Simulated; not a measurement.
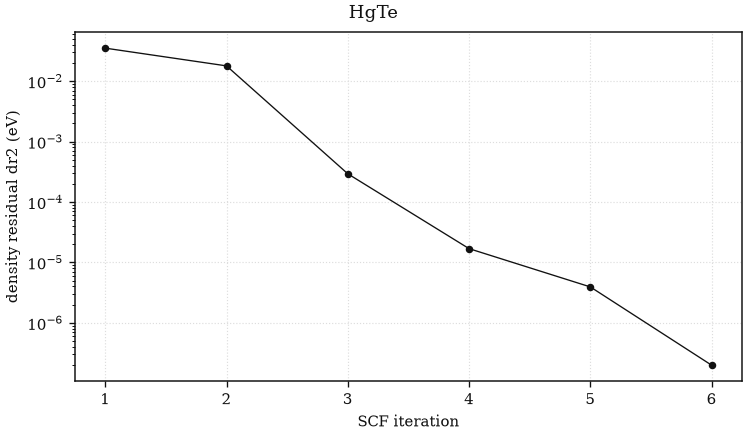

Convergence history. SCF iterations of a calculation: density residual dr2. The run: HgTe (P1, 4 atoms in the cell), by the program, DFT r2SCAN, scalar-relativistic, plane waves, PAW; cutoff 500 eV, 12×12×8 k-mesh, Gaussian smearing of 0.15 eV. The starting density is a sum of atomic densities corrected by a trained network.

It did not finish: the time limit cut it off after 6 iterations. The residual is still falling at the last step (down to 2 × 10⁻⁷). The residual starts near 0.04 and ends near 2 × 10⁻⁷ eV.

Timing: the r2SCAN single point behind this was stopped at its time limit after 49 s of wall time on 2 threads of AMD EPYC 9R45 (Zen 5). Shared host; development build.
